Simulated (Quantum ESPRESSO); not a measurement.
Al₂Au: geometry relaxation

The run: geometry relaxation of Al₂Au (3 atoms in the cell). Method and program: Kohn-Sham DFT of a periodic cell, PBEsol, GBRV 1.5 PBEsol, no spin polarisation (Quantum ESPRESSO 7.5).

The structure derives from an entry of the Crystallography Open Database.

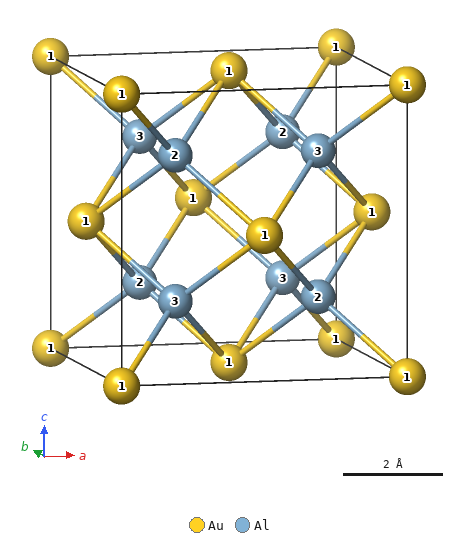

**Figure 1.** The starting structure (ball-and-stick view of the cell 4 times as large as that of the calculation, set on its symmetry axes, seen slightly off an axis; atoms are numbered from 1 in the order of the input). Near neighbours in the crystal (not all of them lie inside the picture): Au has 8 Al at 2.60 Å; Al has 4 Au at 2.60 Å.

**Results in brief**

```tsv
quantity	value
outcome	converged
space group (tolerance 0.01 Å)	Fm-3m (225)
electrons treated	17
free energy	−1743.9446 eV
Fermi energy	9.537 eV
gap on the k-point mesh	none (metallic)
pressure	−0.14 GPa
final volume	54.00 Å³
largest force (length of the vector)	under 0.001 eV/Å
hardware	2 threads of AMD EPYC (Zen 3), 200 GiB of memory available, shared host
wall time	21 s (CPU time 41 s)
peak memory	0.4 GiB
```

**Notes**

Spin–orbit coupling is left out, which matters for Au.

**The input**
```
&CONTROL
  calculation = 'relax'
  prefix = 'pwscf'
  outdir = './tmp'
  pseudo_dir = './pseudo'
  tprnfor = .true.
  tstress = .true.
  disk_io = 'low'
  nstep = 40
  forc_conv_thr = 0.0004
  etot_conv_thr = 1d-05
/
&SYSTEM
  ibrav = 0
  nat = 3
  ntyp = 2
  ecutwfc = 45
  ecutrho = 360
  nbnd = 15
  occupations = 'smearing'
  smearing = 'fd'
  degauss = 0.00367493
/
&ELECTRONS
  conv_thr = 6d-10
  electron_maxstep = 120
  mixing_beta = 0.5
/
&IONS
  ion_dynamics = 'bfgs'
/
ATOMIC_SPECIES
Au   196.9666 au_pbesol_v1.uspp.F.UPF
Al    26.9815 al_pbesol_v1.uspp.F.UPF
CELL_PARAMETERS angstrom
   0.0000000000    3.0000000000    3.0000000000
   3.0000000000    0.0000000000    3.0000000000
   3.0000000000    3.0000000000    0.0000000000
ATOMIC_POSITIONS angstrom
Au     0.0000000000    0.0000000000    0.0000000000
Al     4.5000000000    4.5000000000    4.5000000000
Al     1.5000000000    1.5000000000    1.5000000000
K_POINTS automatic
8 8 8 0 0 0
```

Launch command:
```bash
OMP_NUM_THREADS=1 mpirun -n 2 pw.x -nk 2 -in pw.in > pw.out
```

**The program's output**
```
This program is part of the open-source Quantum ESPRESSO suite
     for quantum simulation of materials; please cite
         "P. Giannozzi et al., J. Phys.:Condens. Matter 21 395502 (2009);
         "P. Giannozzi et al., J. Phys.:Condens. Matter 29 465901 (2017);
         "P. Giannozzi et al., J. Chem. Phys. 152 154105 (2020);
          URL
     in publications or presentations arising from this work. More details at

     Message from routine setup:
     using ibrav=0 with symmetry is DISCOURAGED, use correct ibrav instead

     K-points division:     npool     =       2
     Subspace diagonalization in iterative solution of the eigenvalue problem:
     a serial algorithm will be used

     G-vector sticks info
     --------------------
     sticks:   dense  smooth     PW     G-vecs:    dense   smooth      PW
     Sum        1597     805    253                42087    14841    2565

     Using Slab Decomposition

     bravais-lattice index     =            0
     lattice parameter (alat)  =       8.0174  a.u.
     unit-cell volume          =     364.4101 (a.u.)^3
     number of atoms/cell      =            3
     number of atomic types    =            2
     number of electrons       =        17.00
     number of Kohn-Sham states=           15
     kinetic-energy cutoff     =      45.0000  Ry
     charge density cutoff     =     360.0000  Ry
     scf convergence threshold =      6.0E-10
     mixing beta               =       0.5000
     number of iterations used =            8  plain     mixing
     energy convergence thresh.=      1.0E-05
     force convergence thresh. =      4.0E-04
     Exchange-correlation= SLA  PW   PSX  PSC
                           (   1   4  10   8   0   0   0)
     nstep                     =           40

     celldm(1)=   8.017429  celldm(2)=   0.000000  celldm(3)=   0.000000
     celldm(4)=   0.000000  celldm(5)=   0.000000  celldm(6)=   0.000000

     crystal axes: (cart. coord. in units of alat)
               a(1) = (   0.000000   0.707107   0.707107 )
               a(2) = (   0.707107   0.000000   0.707107 )
               a(3) = (   0.707107   0.707107   0.000000 )

     reciprocal axes: (cart. coord. in units 2 pi/alat)
               b(1) = ( -0.707107  0.707107  0.707107 )
               b(2) = (  0.707107 -0.707107  0.707107 )
               b(3) = (  0.707107  0.707107 -0.707107 )

     PseudoPot. # 1 for Au read from file:
     au_pbesol_v1.uspp.F.UPF
     Pseudo is Ultrasoft + core correction, Zval = 11.0
     Generated by new atomic code, or converted to UPF format
     Using radial grid of  985 points,  7 beta functions with:
                l(1) =   0
                l(2) =   0
                l(3) =   1
                l(4) =   1
                l(5) =   2
                l(6) =   2
                l(7) =   3
     Q(r) pseudized with  6 coefficients,  rinner =    1.900   1.900   1.900
                                                       1.900   1.900   1.900
                                                       1.900

     PseudoPot. # 2 for Al read from file:
     al_pbesol_v1.uspp.F.UPF
     Pseudo is Ultrasoft + core correction, Zval =  3.0
     Generated by new atomic code, or converted to UPF format
     Using radial grid of  893 points,  3 beta functions with:
                l(1) =   0
                l(2) =   1
                l(3) =   2
     Q(r) pseudized with  8 coefficients,  rinner =    0.900   0.900   0.900
                                                       0.900   0.900

     atomic species   valence    mass     pseudopotential
     Au               11.00   196.96660     Au( 1.00)
     Al                3.00    26.98150     Al( 1.00)

     48 Sym. Ops., with inversion, found

   Cartesian axes

     site n.     atom                  positions (alat units)
         1        Au     tau(   1) = (   0.0000000   0.0000000   0.0000000  )
         2        Al     tau(   2) = (   1.0606602   1.0606602   1.0606602  )
         3        Al     tau(   3) = (   0.3535534   0.3535534   0.3535534  )

     number of k points=    29  Fermi-Dirac smearing, width (Ry)=  0.0037
                       cart. coord. in units 2pi/alat
        k(    1) = (   0.0000000   0.0000000   0.0000000), wk =   0.0039062
        k(    2) = (   0.0883883   0.0883883  -0.0883883), wk =   0.0312500
        k(    3) = (   0.1767767   0.1767767  -0.1767767), wk =   0.0312500
        k(    4) = (   0.2651650   0.2651650  -0.2651650), wk =   0.0312500
        k(    5) = (  -0.3535534  -0.3535534   0.3535534), wk =   0.0156250
        k(    6) = (   0.1767767   0.0000000   0.0000000), wk =   0.0234375
        k(    7) = (   0.2651650   0.0883883  -0.0883883), wk =   0.0937500
        k(    8) = (   0.3535534   0.1767767  -0.1767767), wk =   0.0937500
        k(    9) = (  -0.2651650  -0.4419417   0.4419417), wk =   0.0937500
        k(   10) = (  -0.1767767  -0.3535534   0.3535534), wk =   0.0937500
        k(   11) = (  -0.0883883  -0.2651650   0.2651650), wk =   0.0937500
        k(   12) = (   0.0000000  -0.1767767   0.1767767), wk =   0.0468750
        k(   13) = (   0.3535534   0.0000000   0.0000000), wk =   0.0234375
        k(   14) = (   0.4419417   0.0883883  -0.0883883), wk =   0.0937500
        k(   15) = (  -0.1767767  -0.5303301   0.5303301), wk =   0.0937500
        k(   16) = (  -0.0883883  -0.4419417   0.4419417), wk =   0.0937500
        k(   17) = (   0.0000000  -0.3535534   0.3535534), wk =   0.0468750
        k(   18) = (   0.5303301  -0.0000000   0.0000000), wk =   0.0234375
        k(   19) = (  -0.0883883  -0.6187184   0.6187184), wk =   0.0937500
        k(   20) = (   0.0000000  -0.5303301   0.5303301), wk =   0.0468750
        k(   21) = (  -0.7071068   0.0000000   0.0000000), wk =   0.0117188
        k(   22) = (   0.3535534   0.1767767   0.0000000), wk =   0.0937500
        k(   23) = (  -0.2651650  -0.4419417   0.6187184), wk =   0.1875000
        k(   24) = (  -0.1767767  -0.3535534   0.5303301), wk =   0.0937500
        k(   25) = (  -0.1767767  -0.5303301   0.7071068), wk =   0.0937500
        k(   26) = (  -0.0883883  -0.4419417   0.6187184), wk =   0.1875000
        k(   27) = (   0.0000000  -0.3535534   0.5303301), wk =   0.0937500
        k(   28) = (  -0.7071068   0.1767767  -0.0000000), wk =   0.0468750
        k(   29) = (  -0.7071068   0.3535534   0.0000000), wk =   0.0234375

     Dense  grid:    42087 G-vectors     FFT dimensions: (  50,  50,  50)

     Smooth grid:    14841 G-vectors     FFT dimensions: (  36,  36,  36)

     Initial potential from superposition of free atoms

     starting charge      16.9952, renormalised to      17.0000
     Starting wfcs are   17 randomized atomic wfcs

     Self-consistent Calculation

     iteration #  1     ecut=    45.00 Ry     beta= 0.50
     Davidson diagonalization with overlap
     ethr =  1.00E-02,  avg # of iterations =  4.1

     total energy              =    -128.00178651 Ry
     estimated scf accuracy    <       0.42834868 Ry

     iteration #  2     ecut=    45.00 Ry     beta= 0.50
     Davidson diagonalization with overlap
     ethr =  2.52E-03,  avg # of iterations =  2.0

     total energy              =    -128.14392229 Ry
     estimated scf accuracy    <       0.22261066 Ry

     iteration #  3     ecut=    45.00 Ry     beta= 0.50
     Davidson diagonalization with overlap
     ethr =  1.31E-03,  avg # of iterations =  1.0

     total energy              =    -128.17483438 Ry
     estimated scf accuracy    <       0.00524882 Ry

     iteration #  4     ecut=    45.00 Ry     beta= 0.50
     Davidson diagonalization with overlap
     ethr =  3.09E-05,  avg # of iterations =  5.0

     total energy              =    -128.17765767 Ry
     estimated scf accuracy    <       0.00459439 Ry

     iteration #  5     ecut=    45.00 Ry     beta= 0.50
     Davidson diagonalization with overlap
     ethr =  2.70E-05,  avg # of iterations =  1.0

     total energy              =    -128.17745522 Ry
     estimated scf accuracy    <       0.00128754 Ry

     iteration #  6     ecut=    45.00 Ry     beta= 0.50
     Davidson diagonalization with overlap
     ethr =  7.57E-06,  avg # of iterations =  1.7

     total energy              =    -128.17752008 Ry
     estimated scf accuracy    <       0.00014385 Ry

     iteration #  7     ecut=    45.00 Ry     beta= 0.50
     Davidson diagonalization with overlap
     ethr =  8.46E-07,  avg # of iterations =  2.7

     total energy              =    -128.17756134 Ry
     estimated scf accuracy    <       0.00000032 Ry

     iteration #  8     ecut=    45.00 Ry     beta= 0.50
     Davidson diagonalization with overlap
     ethr =  1.88E-09,  avg # of iterations =  5.8

     total energy              =    -128.17756322 Ry
     estimated scf accuracy    <       0.00000032 Ry

     iteration #  9     ecut=    45.00 Ry     beta= 0.50
     Davidson diagonalization with overlap
     ethr =  1.88E-09,  avg # of iterations =  2.0

     total energy              =    -128.17756332 Ry
     estimated scf accuracy    <       0.00000009 Ry

     iteration # 10     ecut=    45.00 Ry     beta= 0.50
     Davidson diagonalization with overlap
     ethr =  5.20E-10,  avg # of iterations =  1.1

     total energy              =    -128.17756334 Ry
     estimated scf accuracy    <          1.3E-09 Ry

     iteration # 11     ecut=    45.00 Ry     beta= 0.50
     Davidson diagonalization with overlap
     ethr =  7.82E-12,  avg # of iterations =  2.8

     total energy              =    -128.17756334 Ry
     estimated scf accuracy    <          6.4E-09 Ry

     iteration # 12     ecut=    45.00 Ry     beta= 0.50
     Davidson diagonalization with overlap
     ethr =  7.82E-12,  avg # of iterations =  2.0

     total energy              =    -128.17756334 Ry
     estimated scf accuracy    <          6.2E-10 Ry

     iteration # 13     ecut=    45.00 Ry     beta= 0.50
     Davidson diagonalization with overlap
     ethr =  3.66E-12,  avg # of iterations =  2.0

     End of self-consistent calculation

          k = 0.0000 0.0000 0.0000 (  1837 PWs)   bands (ev):

    -1.0322   2.9197   2.9197   2.9197   3.8822   3.8822  11.7466  12.4963
    12.4963  12.4963  13.4372  13.4372  13.4372  15.2466  15.2467

          k = 0.0884 0.0884-0.0884 (  1868 PWs)   bands (ev):

    -0.8278   2.8549   2.9703   2.9703   3.8721   3.8721  10.0931  11.7992
    11.7992  11.9979  14.1451  14.1451  14.7417  14.8695  14.8695

          k = 0.1768 0.1768-0.1768 (  1880 PWs)   bands (ev):

    -0.2437   2.7297   3.0774   3.0774   3.8783   3.8783   7.5114  10.8866
    10.8866  12.2968  13.8686  13.8686  14.0571  15.8483  15.9704

          k = 0.2652 0.2652-0.2652 (  1868 PWs)   bands (ev):

     0.5640   2.7406   3.1482   3.1482   3.9476   3.9476   5.3197  10.1750
    10.1750  12.5876  13.4188  13.4703  13.4703  17.3922  17.5526

          k =-0.3536-0.3536 0.3536 (  1850 PWs)   bands (ev):

     1.0205   3.0581   3.1640   3.1640   3.9996   3.9996   4.0739   9.8989
     9.8989  12.7705  13.1077  13.3414  13.3414  18.3745  18.3745

          k = 0.1768 0.0000 0.0000 (  1856 PWs)   bands (ev):

    -0.7581   2.8086   3.0037   3.0037   3.8050   3.9242  10.8351  10.8351
    11.1065  11.4066  13.7105  14.2925  15.3667  15.3667  15.5686

          k = 0.2652 0.0884-0.0884 (  1866 PWs)   bands (ev):

    -0.2932   2.6847   3.1091   3.1119   3.7510   3.9617   8.3682  10.0036
    10.4340  11.9597  13.4514  14.4703  15.1342  15.3149  16.7364

          k = 0.3536 0.1768-0.1768 (  1872 PWs)   bands (ev):

     0.4762   2.6101   3.1884   3.2055   3.8238   4.0088   6.0516   9.4751
     9.5621  12.0016  14.4055  14.4158  14.6409  14.8904  18.2781

          k =-0.2652-0.4419 0.4419 (  1857 PWs)   bands (ev):

     1.1482   2.7815   3.2412   3.2451   4.0090   4.0301   4.3563   8.8625
     9.4123  12.0370  13.9224  14.0736  14.7453  16.6715  18.5633

          k =-0.1768-0.3536 0.3536 (  1854 PWs)   bands (ev):

     0.9804   2.7143   3.2114   3.2378   3.8997   4.0082   4.8778   8.5918
     9.9128  12.2994  13.6804  13.7082  15.1407  17.1355  17.1642

          k =-0.0884-0.2652 0.2652 (  1867 PWs)   bands (ev):

     0.1926   2.6421   3.1453   3.1717   3.7949   3.9828   6.8032   8.8097
    10.8812  12.8426  13.3671  13.6464  15.4199  15.5302  15.8259

          k = 0.0000-0.1768 0.1768 (  1867 PWs)   bands (ev):

    -0.4934   2.7546   3.0457   3.0560   3.8068   3.9212   9.0846   9.5163
    11.9737  12.7227  13.5937  13.7371  14.5274  14.6860  15.8488

          k = 0.3536 0.0000 0.0000 (  1876 PWs)   bands (ev):

     0.0502   2.5548   3.2426   3.2426   3.6121   4.0276   8.5551   9.1294
     9.1294  11.0314  12.3682  16.0995  16.4325  16.4325  17.9685

          k = 0.4419 0.0884-0.0884 (  1865 PWs)   bands (ev):

     0.7384   2.4437   3.2873   3.3765   3.6747   4.0739   6.6745   8.3032
     8.5664  11.3345  12.6205  15.8870  16.3666  16.7227  18.7211

          k =-0.1768-0.5303 0.5303 (  1857 PWs)   bands (ev):

     1.5231   2.4901   3.1883   3.4416   4.0211   4.0427   4.9642   7.3894
     8.5027  11.4820  14.1034  15.1391  15.8305  17.1109  18.9671

          k =-0.0884-0.4419 0.4419 (  1848 PWs)   bands (ev):

     1.6280   2.6267   3.2621   3.4411   3.8147   3.8895   5.0385   6.7544
     9.0061  11.7084  14.6215  15.2298  15.8310  17.4622  17.5417

          k = 0.0000-0.3536 0.3536 (  1863 PWs)   bands (ev):

     0.9391   2.5572   3.2015   3.3424   3.7695   4.0010   6.2321   6.8985
     9.9257  12.1629  14.2069  14.6803  15.4714  16.1148  17.6331

          k = 0.5303-0.0000 0.0000 (  1852 PWs)   bands (ev):

     1.3225   2.3189   3.4097   3.5606   3.5606   4.1345   6.0278   7.8942
     7.8942  10.8414  11.7563  17.3208  17.8126  17.8126  18.3144

          k =-0.0884-0.6187 0.6187 (  1845 PWs)   bands (ev):

     2.0729   2.3030   3.1571   3.6527   3.9577   4.1175   4.8956   7.0365
     7.7258  11.1167  12.2503  16.4658  17.8485  18.9893  19.2259

          k = 0.0000-0.5303 0.5303 (  1850 PWs)   bands (ev):

     2.1357   2.7361   2.9348   3.6230   3.9466   3.9748   4.9109   6.1227
     8.1592  11.3514  13.8943  15.5732  17.2019  17.6997  18.5032

          k =-0.7071 0.0000 0.0000 (  1868 PWs)   bands (ev):

     2.2257   2.4255   3.2993   3.7327   3.7327   4.1799   4.5100   7.4103
     7.4103  10.7870  11.5879  17.2309  19.2823  19.2823  19.8288

          k = 0.3536 0.1768 0.0000 (  1866 PWs)   bands (ev):

     0.2826   2.5632   3.1920   3.2529   3.7132   4.0201   7.3671   8.1635
     9.9217  12.2981  13.2033  14.3616  15.3172  16.7531  16.9252

          k =-0.2652-0.4419 0.6187 (  1857 PWs)   bands (ev):

     1.0930   2.5280   3.2056   3.3706   3.8478   4.0143   5.5975   7.5530
     9.0939  12.4941  13.5036  14.5770  15.8256  16.5498  18.0355

          k =-0.1768-0.3536 0.5303 (  1848 PWs)   bands (ev):

     1.5530   2.6603   3.2681   3.3983   3.8115   4.0694   4.6034   7.4635
     8.7040  12.4484  13.3933  15.4478  16.0125  16.9456  17.1252

          k =-0.1768-0.5303 0.7071 (  1851 PWs)   bands (ev):

     1.4881   2.3666   3.1969   3.5596   3.8440   4.0575   5.7197   7.1265
     8.0269  11.8700  12.6891  15.1944  17.5938  17.9536  18.2690

          k =-0.0884-0.4419 0.6187 (  1852 PWs)   bands (ev):

     2.1036   2.5020   3.1011   3.6255   3.7395   4.1580   5.0252   6.3213
     7.8049  12.2677  14.0693  14.5198  16.5508  17.8109  18.8974

          k = 0.0000-0.3536 0.5303 (  1848 PWs)   bands (ev):

     1.8517   2.5143   3.2219   3.5666   3.6833   3.9848   5.6791   5.9196
     8.2846  12.6472  13.8291  14.9849  16.1540  16.9819  18.9397

          k =-0.7071 0.1768-0.0000 (  1842 PWs)   bands (ev):

     2.2870   2.6419   2.8651   3.7329   3.9461   4.3591   4.4156   6.7002
     7.3579  11.7390  12.5194  15.8333  17.6673  18.9238  19.8036

          k =-0.7071 0.3536 0.0000 (  1856 PWs)   bands (ev):

     2.4882   2.4882   3.1919   3.2787   3.7331   4.3224   5.4991   5.4991
     7.3195  13.6584  13.6584  14.7488  14.7999  18.7280  20.6696

     the Fermi energy is     9.5367 ev

!    total energy              =    -128.17756334 Ry
     estimated scf accuracy    <          3.7E-11 Ry
     smearing contrib. (-TS)   =      -0.00062749 Ry
     internal energy E=F+TS    =    -128.17693584 Ry

     The total energy is F=E-TS. E is the sum of the following terms:
     one-electron contribution =      -9.12361490 Ry
     hartree contribution      =      18.65258208 Ry
     xc contribution           =     -70.43278883 Ry
     ewald contribution        =     -67.27311419 Ry

     convergence has been achieved in  13 iterations

     Forces acting on atoms (cartesian axes, Ry/au):

     atom    1 type  1   force =     0.00000000    0.00000000   -0.00000000
     atom    2 type  2   force =     0.00000000    0.00000000    0.00000000
     atom    3 type  2   force =    -0.00000000   -0.00000000    0.00000000

     Total force =     0.000000     Total SCF correction =     0.000000

     Computing stress (Cartesian axis) and pressure

          total   stress  (Ry/bohr**3)                   (kbar)     P=       -1.45
  -0.00000985  -0.00000000  -0.00000000           -1.45       -0.00       -0.00
  -0.00000000  -0.00000985  -0.00000000           -0.00       -1.45       -0.00
  -0.00000000  -0.00000000  -0.00000985           -0.00       -0.00       -1.45

     BFGS Geometry Optimization
     Energy error            =      3.0E-64 Ry
     Gradient error          =      1.2E-32 Ry/Bohr

     bfgs converged in   1 scf cycles and   0 bfgs steps
     (criteria: energy <  1.0E-05 Ry, force <  4.0E-04 Ry/Bohr)

     End of BFGS Geometry Optimization

     Final energy             =    -128.1775633356 Ry
Begin final coordinates

ATOMIC_POSITIONS (angstrom)
Au               0.0000000000        0.0000000000        0.0000000000
Al               4.5000000000        4.5000000000        4.5000000000
Al               1.5000000000        1.5000000000        1.5000000000
End final coordinates

=------------------------------------------------------------------------------=
   JOB DONE.
=------------------------------------------------------------------------------=
```

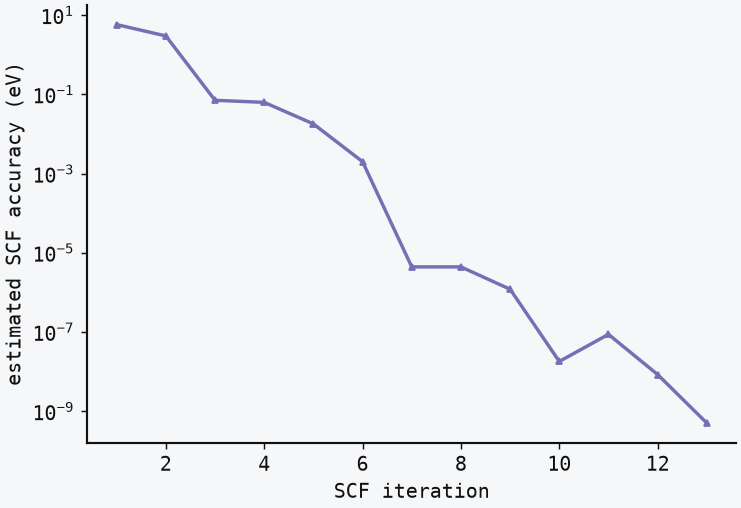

**Figure 2.** Convergence of the self-consistent field: estimated SCF accuracy against the iteration. The field takes 13 iterations in all.
